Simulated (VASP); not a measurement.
# Energy of BaF₂ along an even scaling of the cell

System: BaF₂ (3 atoms in the cell).
Method: Kohn-Sham DFT of a periodic cell, PBE, VASP PAW PBE potentials, recommended, no spin polarisation (VASP 6.6.1).

The 7 runs differ only in the geometry, by an even scaling of the cell at fixed fractional positions. The structure derives from an entry of the Crystallography Open Database.

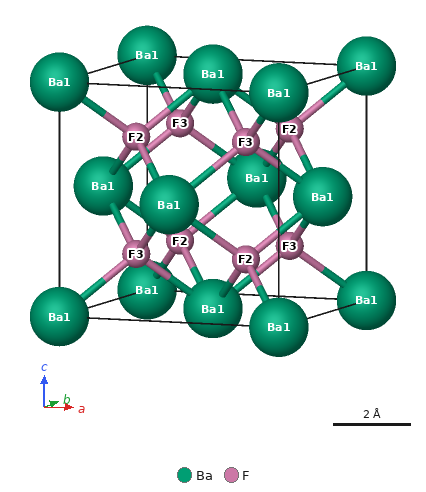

Figure 1. The structure of run 4 (ball-and-stick view of the cell 4 times as large as that of the calculation, set on its symmetry axes, seen slightly off an axis; atoms are numbered from 1 in the order of the input).

**INCAR of run 4**
```
  PREC = Accurate
  ENCUT = 520
  EDIFF = 1E-7
  ISMEAR = -1
  SIGMA = 0.05
  LREAL = F
  LASPH = T
  NELM = 80
  ALGO = Normal
  ISIF = 2
  LWAVE = F
  LCHARG = F
  GGA = PE
  NBANDS = 19
```

**KPOINTS of run 4**
```
Automatic mesh
0
Gamma
  8 8 8
```

**POSCAR of run 4**
```
BaF2
1.0
    0.0000000000      3.1000500000      3.1000500000
    3.1000500000      0.0000000000      3.1000500000
    3.1000500000      3.1000500000      0.0000000000
Ba F
1 2
Direct
    0.0000000000      0.0000000000      0.0000000000
    0.7500000000      0.7500000000      0.7500000000
    0.2500000000      0.2500000000      0.2500000000
```

Command:
```bash
cat potpaw_PBE.64/Ba_sv/POTCAR potpaw_PBE.64/F/POTCAR > POTCAR
mpirun -np 1 vasp_std > vasp.out
```

Run 3 has the same physical settings and fractional positions; its lattice vectors (Å) are:
```
   0.000000    3.079244    3.079244
   3.079244    0.000000    3.079244
   3.079244    3.079244    0.000000
```

**Results, with one run withheld**

| run | volume per atom (Å³) | free energy per atom, from the lowest run given (meV) | pressure (GPa) | gap on the mesh (eV) |
| --- | --- | --- | --- | --- |
| 1 | 18.670 | 42.29 | 6.99 | 7.03 |
| 2 | 19.067 | 26.53 | 5.27 | 6.94 |
| 3 | 19.464 | ? | ? | ? |
| 4 | 19.862 | 6.76 | 2.36 | 6.76 |
| 5 | 20.259 | 1.93 | 1.13 | 6.68 |
| 6 | 20.656 | 0.00 | 0.03 | 6.59 |
| 7 | 21.053 | 0.65 | −0.96 | 6.51 |

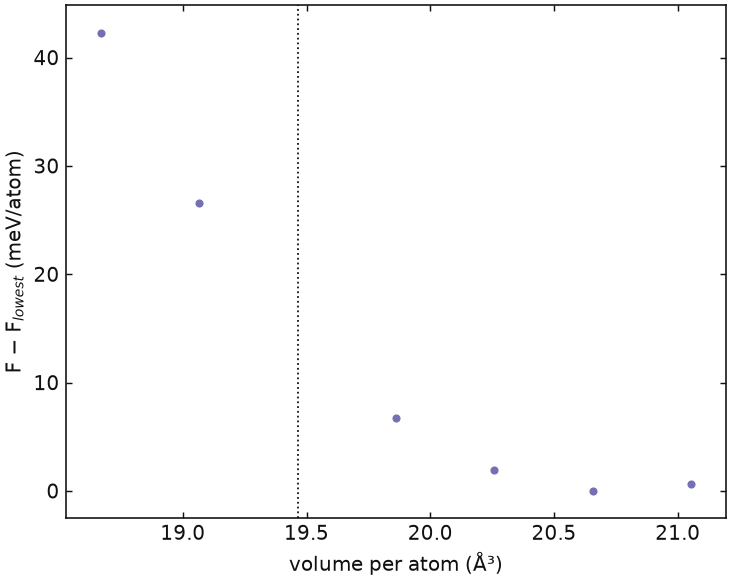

Figure 2. Free energy per atom of the runs given; the dotted line marks run 3.

Fit the runs given and predict run 3.

A cubic polynomial in V^(−2/3) (the Birch–Murnaghan form), fitted to the 6 runs given, misses them by under 0.01 meV per atom. With x = V^(−2/3) − 0.13618 Å⁻², it reads F = 6.1762 + 3357.1 x + 4.5664e+05 x² + 1.4665e+06 x³ (meV per atom). At run 3 it gives 14.84 meV per atom, and the run itself gives 14.85. The slope of the fit gives a pressure −dF/dV of 3.96 GPa there, and the run prints 3.73 GPa. The two needn't agree exactly: the fit is approximate, and the printed stress carries an error of its own. The fit has its minimum at 20.749 Å³ per atom, where V d²F/dV² gives 53 GPa: the bulk modulus at this level, since symmetry fixes the shape and the positions. The gap on the mesh goes, without turning, from 7.03 eV in run 1 to 6.51 eV in run 7; run 3 has 6.85 eV. These are gaps of this functional on this mesh, which can miss the band edges; they aren't the measured gap.

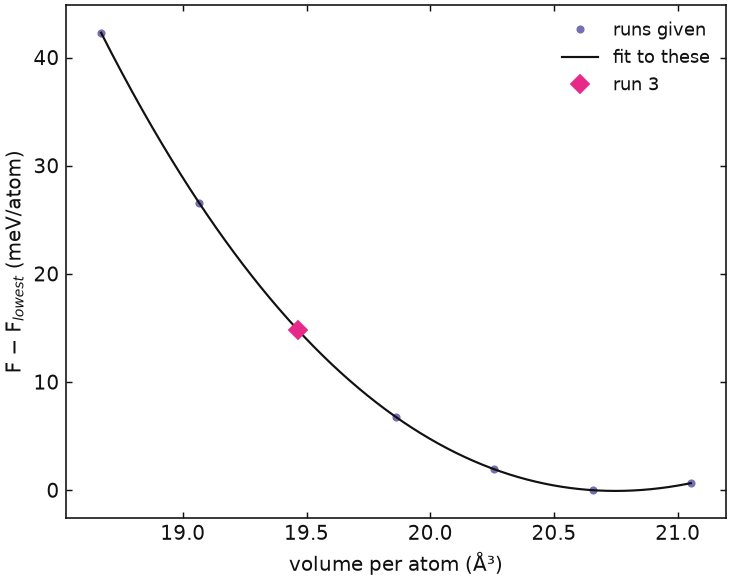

Figure 3. The fit and the withheld run.

**OSZICAR and lines of OUTCAR (run 3)**
```
N       E                     dE             d eps       ncg     rms          rms(c)
DAV:   1     0.145302959588E+03    0.14530E+03   -0.13069E+04  1102   0.118E+03
DAV:   2    -0.113936910899E+02   -0.15670E+03   -0.15178E+03  1350   0.263E+02
DAV:   3    -0.187178634656E+02   -0.73242E+01   -0.72908E+01  1312   0.569E+01
DAV:   4    -0.188412322156E+02   -0.12337E+00   -0.12316E+00  1396   0.726E+00
DAV:   5    -0.188444728032E+02   -0.32406E-02   -0.32404E-02  1256   0.909E-01    0.867E+00
DAV:   6    -0.170605885403E+02    0.17839E+01   -0.74537E+00  1150   0.216E+01    0.434E+00
DAV:   7    -0.170577427177E+02    0.28458E-02   -0.29796E-01  1223   0.410E+00    0.227E+00
DAV:   8    -0.170757481307E+02   -0.18005E-01   -0.63300E-02  1122   0.264E+00    0.322E-01
DAV:   9    -0.170815782653E+02   -0.58301E-02   -0.12649E-02  1208   0.789E-01    0.137E-01
DAV:  10    -0.170845096494E+02   -0.29314E-02   -0.32950E-03  1156   0.380E-01    0.432E-02
DAV:  11    -0.170845018618E+02    0.77876E-05   -0.29606E-04  1322   0.133E-01    0.262E-02
DAV:  12    -0.170845141568E+02   -0.12295E-04   -0.75553E-05  1144   0.602E-02    0.299E-03
DAV:  13    -0.170845146843E+02   -0.52741E-06   -0.10618E-06  1251   0.836E-03    0.151E-03
DAV:  14    -0.170845152005E+02   -0.51622E-06   -0.22035E-07  1122   0.357E-03    0.318E-04
DAV:  15    -0.170845152788E+02   -0.78345E-07   -0.33758E-08  1016   0.130E-03
   1 F= -.17084515E+02 E0= -.17084515E+02  d E =-.109580E-10
[... from OUTCAR:]
  free energy    TOTEN  =       -17.08451528 eV
  energy without entropy =      -17.08451528  energy(sigma->0) =      -17.08451528
 E-fermi :  -0.7397     XC(G=0):  -8.7939     alpha+bet : -9.5196
  free  energy   TOTEN  =       -17.0845152788 eV
  energy  without entropy=      -17.0845152788  energy(sigma->0) =      -17.08451528
```

Wall-clock times with 3 atoms in the input: PBE equation of state (6 runs), 19 to 41 s each; PBE single point, 41 s. They ran on one MPI rank of Intel Xeon Platinum 8488C (Sapphire Rapids). The times give a sense of scale, and aren't a controlled comparison. The hosts were shared, so the times are rough.
